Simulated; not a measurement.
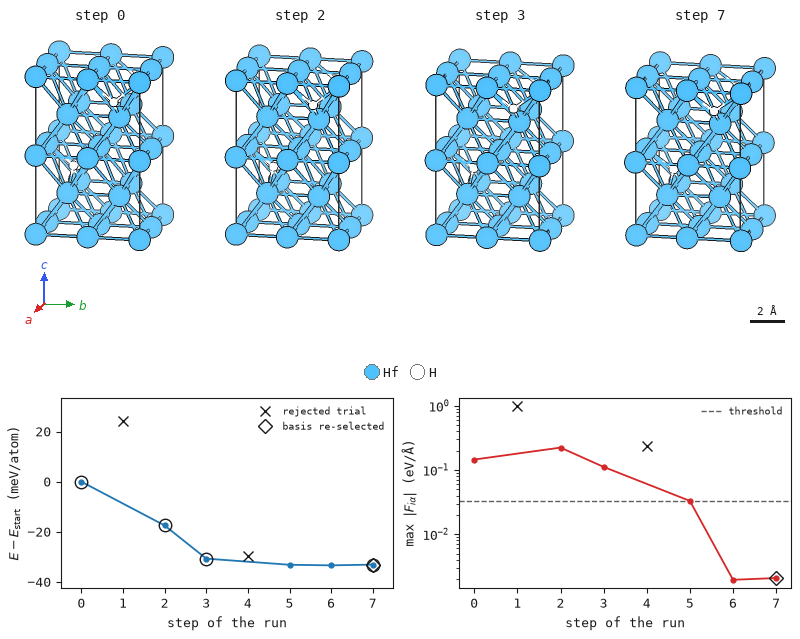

Frames of a relaxation of a crystal of Hf$_{8}$H (set up in I-4m2) (coarse preliminary run), marked on the history of the run. Style: ball-and-stick. Shown: the conventional cell (2 times the calculation's cell), slightly off an axis. Lengths and directions refer to the drawn axes.

Case: 1 H put on empty site 2 of 8 host cells, relaxed.

Level of theory: DFT PBE, scalar-relativistic, plane waves, PAW.

Input
```yaml
crystal:
  lattice:
    - [0.0, 4.4860636557, 4.4860636557]
    - [4.8406492821, 0.0, 4.4860636557]
    - [4.8406492821, 4.4860636557, 0.0]
  atoms:
    - { symbol: Hf, position: [-1.0e-10, 1.0e-10, 1.0e-10] }
    - { symbol: Hf, position: [-0.0183129166, 0.0183129166, 0.5183129166] }
    - { symbol: Hf, position: [-0.0183129166, 0.5183129166, 0.0183129166] }
    - { symbol: Hf, position: [-1.0e-10, 0.5000000001, 0.5000000001] }
    - { symbol: Hf, position: [0.4999999999, 1.0e-10, 1.0e-10] }
    - { symbol: Hf, position: [0.4816870834, 0.0183129166, 0.5183129166] }
    - { symbol: Hf, position: [0.4816870834, 0.5183129166, 0.0183129166] }
    - { symbol: Hf, position: [0.4999999999, 0.5000000001, 0.5000000001] }
    - { symbol: H, position: [0.1158435416, 0.1341564584, 0.1341564584] }
basis:
  ecutwfc: 420
kpoints:
  mp_grid: { grid: [4, 4, 4] }
hamiltonian:
  xc: pbe
scf:
  occupations: { method: gaussian, width: 0.1 }
output:
  forces: true
  stress: true
  eigenvalues: true
relax:
  adjacent_minimum: "off"
  f_tol: 0.0325
  max_steps: 70
  cell: { stress_tol: 0.24 }
```

Command:
```bash
dft run input.yaml --threads 2 --pin off --max-ram 5120MiB --backend cpu --events-out ev --progress --plain --runs-dir out
```

Question: What happens along the run?

Answer: The energy falls by 33.1 meV per atom in 4 accepted moves (7 points after the start). The largest force component goes from 0.15 to 0.0021 eV/Å. The pressure goes from −4.33 to −0.03 GPa. The line search rejected the trial steps at points 1, 4 of the run, counted from 0. At 1 point the geometry stayed and the basis and grid were re-selected for the new cell (energy shift of 0.3 meV per atom at most each time). The largest moves relative to the cell, 0.098 Å, are those of Hf4, Hf6, Hf7 and Hf8. Hf8 goes along [0 −1 −3]. H stays in place. The drawn cell changes as follows: a = b 6.344 → 6.395 Å (+0.8 %), c 9.681 → 9.059 Å (−6.4 %); the volume changes by −4.9 %. Some distances before and after: Hf4–Hf6 3.432 → 3.163 Å, Hf1–Hf6 3.432 → 3.201 Å, Hf1–Hf5 3.172 → 3.303 Å, Hf1–Hf2 3.432 → 3.309 Å. Bond angles that change, for instance: Hf1–H9–Hf5 101.4° → 109.3°, Hf1–H9–Hf2 113.7° → 109.6°. The space group, which depends on the tolerance, stays I-4m2 (No. 119). Energy changes below include the shifts from bases selected anew. From step 0 to 2: Hf atoms move most (0.03 Å), volume −4.4 %, energy −17.5 meV per atom. From step 2 to 3: Hf atoms move most (0.07 Å), volume −1.0 %, energy −13.2 meV per atom. From step 3 to 7: Hf atoms move most (0.03 Å), volume +0.4 %, energy −2.4 meV per atom.

The PBE cell relaxation behind this (9 atoms in its input) took 2.5 min of wall time on 2 threads of Arm Neoverse V2, with a peak memory of 0.7 GiB. The machine was shared with other jobs. The program was a development build.
